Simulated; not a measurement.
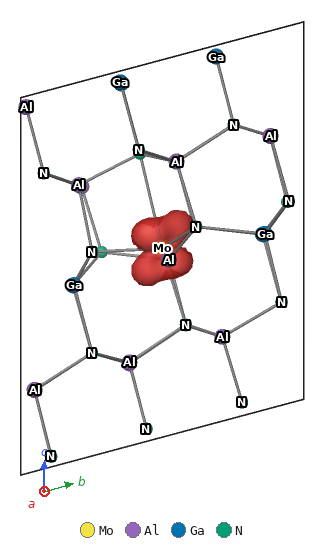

Mo on an aluminium site in Al2GaN3 (48-site supercell, charge +1 at the neutral defect's positions). Spin density (up less down): red surfaces at +0.15, none at −0.15 e/Å³, in the supercell (defect at the centre) seen along the a axis.

Host space group Cm; k mesh 2×2×1, Gaussian smearing of 0.05 eV; spin-polarised; the charge is compensated by a uniform background, with no correction for the cell's size. The Mo atom has relaxed 0.3 Å away from where it was put; distances are from its end position. The host cell comes from a database of computed structures, not from a measurement. Periodic copies of the defect are only 6.3 Å apart, so its states may overlap. The defect started at one place with small seeded moments; other sites and spin states weren't tried.

Level of theory: DFT PBE, scalar-relativistic, plane waves, PAW.

The plotted fields are those of the smooth pseudo-waves, so they aren't physical inside the PAW spheres.

### How large is the moment, and where does it sit?

The supercell carries 2.0 μB.
The unpaired spin is localised: about 95 % of it stands above the even share that like atoms far from the site hold, and about 90 % lies on the five atoms within 2.3 Å of the site, out of 48. The largest shares are on the Mo atom at the site (70 %), one N atom 2.0 Å from the site (under 10 %) and one N atom 2.2 Å from the site (under 10 %).
Shares are sums over atomic cells sized by the Bader volumes, so neighbours' cells catch the tails of the central atom's orbitals, and their own moments can be near zero or opposite.

Run times: 3 timed runs behind this (inputs of 48 atoms) needed 12 s to 6.2 min of wall time each, on 4 threads of Arm Neoverse N1. Launch command: `dft run input.yaml --threads 4 --pin off --max-ram 10240MiB --backend cpu --events-out ev --progress --plain --runs-dir out`. The machines were shared, so the times are rough. The program was a development build.
